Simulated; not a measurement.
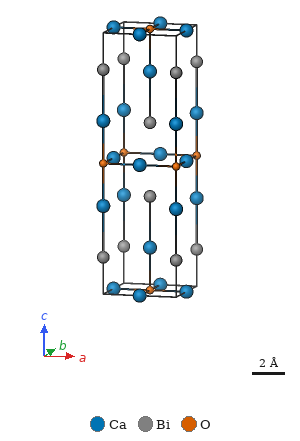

Lattice vibrations of a crystal of Ca4Bi2O, at the zone centre. The picture is a ball-and-stick view of the conventional cell (2 times the calculation's cell), seen slightly off an axis. Lengths and directions refer to the drawn axes. Only the shorter bonds are drawn.

Level of theory: DFT PBE, scalar-relativistic, plane waves, PAW.

The input:
```yaml
crystal:
  lattice:
    - [-2.3809545306, 2.3809545306, 8.3108240222]
    - [2.3809545306, -2.3809545306, 8.3108240222]
    - [2.3809545306, 2.3809545306, -8.3108240222]
  atoms:
    - { symbol: Ca, position: [0.3371781179, 0.3371781179, 0.0] }
    - { symbol: Ca, position: [0.5, 0.0, 0.5] }
    - { symbol: Ca, position: [0.6628218821, 0.6628218821, 0.0] }
    - { symbol: Ca, position: [0.0, 0.5, 0.5] }
    - { symbol: Bi, position: [0.1409575008, 0.1409575008, 0.0] }
    - { symbol: Bi, position: [0.8590424992, 0.8590424992, 0.0] }
    - { symbol: O, position: [0.5, 0.5, 0.0] }
basis:
  ecutwfc: 420
kpoints:
  mp_grid: { grid: [8, 8, 8] }
hamiltonian:
  xc: pbe
scf:
  occupations: { method: gaussian, width: 0.05 }
output:
  eigenvalues: true
phonons:
  method: fd
  supercell: [1, 1, 1]
  amplitude: 0.02
  eigenvectors: true
  dielectric: false
```

Launched with:
```bash
dft run input.yaml --threads 2 --pin off --max-ram 5120MiB --backend cpu --events-out ev --progress --plain --runs-dir out
```

Frequencies are those without the non-analytic (LO–TO) term.

Question: Give the spectrum at this point.

Answer: The calculation's cell holds 7 atoms, so there are 18 optical modes, in 12 levels. The optical modes span 3A₂u + 2E_g + 2A₁g + 4E_u + B₂u. No level is unstable.

```tsv
level	symmetry	frequency (cm⁻¹)	activity
1	A₂u	35	infrared-active
2	E_g	58	Raman-active
3	A₁g	86	Raman-active
4	E_u	114	infrared-active
5	A₂u	134	infrared-active
6	E_u	138	infrared-active
7	E_g	139	Raman-active
8	A₁g	148	Raman-active
9	B₂u	153	silent
10	E_u	233	infrared-active
11	A₂u	285	infrared-active
12	E_u	292	infrared-active
```

The displacement patterns (one member of each degenerate set), 6 of the levels:

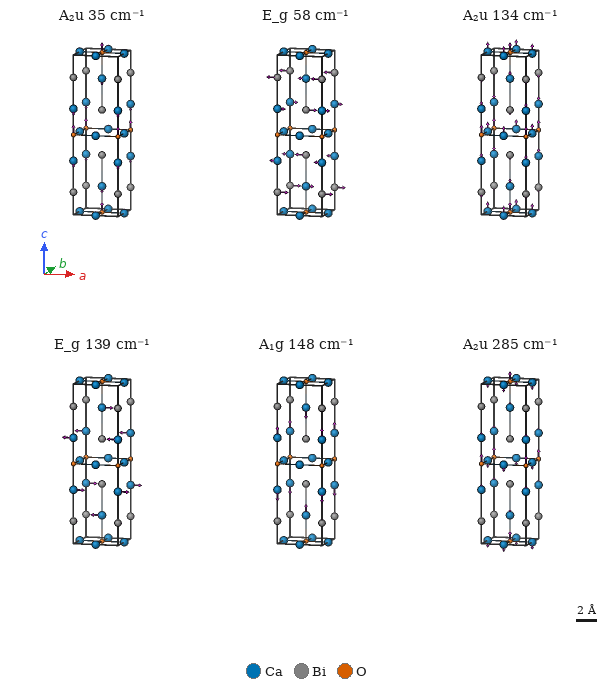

Cost: the PBE phonon run behind this took 2.9 min of wall time on 2 threads of Intel Xeon 6975P-C (Granite Rapids), with a peak memory of 1.4 GiB. The host was shared, so the time is rough. The program was a development build.
